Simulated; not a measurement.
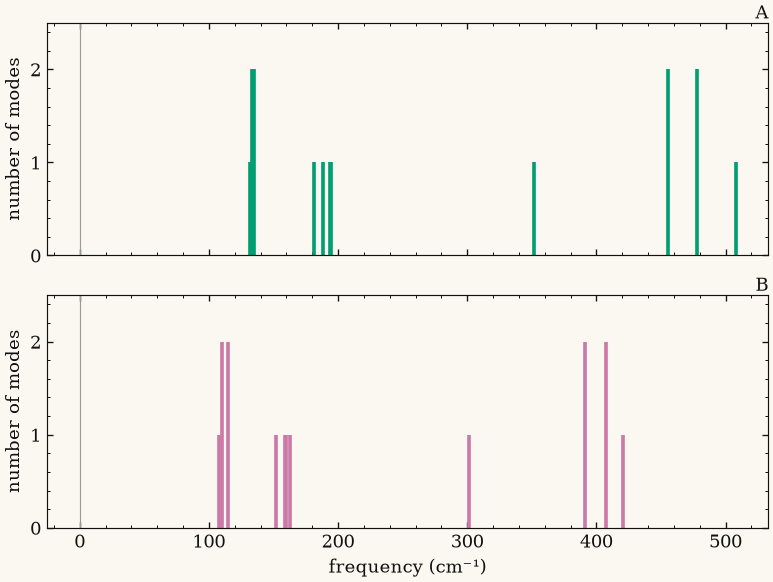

The figure compares two calculations of the zone-centre optical phonon frequencies (the three acoustic modes are left out). The first is for Ta₂Si, space group I4/mcm (No. 140).

Structure:
```
CELL_PARAMETERS angstrom
-3.08856 3.08856 2.53819
3.08856 -3.08856 2.53819
3.08856 3.08856 -2.53819
ATOMIC_POSITIONS crystal
Ta 0.66279 0.83721 0.50000
Ta 0.83721 0.33721 0.17441
Ta 0.33721 0.16279 0.50000
Ta 0.16279 0.66279 0.82559
Si 0.25000 0.25000 0.00000
Si 0.75000 0.75000 0.00000
```

Method: harmonic phonon frequencies at the zone centre with atoms at rest in the given cell, without the long-range term of polar modes, the three translations left out, imaginary frequencies are negative; plane waves with PAW datasets, Γ-centred k mesh. Level: PBEsol, no spin polarisation.

- wave cutoff: 420 eV
- k mesh: 10×10×10
- occupations: Fermi–Dirac
- smearing width: 0.15 eV
- volume relative to the relaxed cell: 1.02
- phonon method: linear response

In the second, the cell is compressed by 10.6 % in volume, to 14.44 Å³/atom.

> Which of A and B is the second calculation, and what did the change do?

A. The highest mode rises from 420.6 to 507.8 cm⁻¹ (+21 %) and the lowest optical mode rises from 108.2 to 132.2 cm⁻¹ (+22 %). The shift of the highest mode amounts to a Grüneisen parameter of 1.69.

For both, limits of the calculation: metal sensitive to the k mesh.

Timing: of two timed runs behind this (PBEsol phonon), the shorter needed 5.9 min of wall time and the longer 12 min, on 2 threads of AMD EPYC 7R43 (Zen 3). Launch command: `dft run input.yaml --threads 2 --pin off --max-ram 6144MiB --backend cpu --events-out ev --progress --plain --runs-dir out`. The hosts were shared, and the program was a development build.
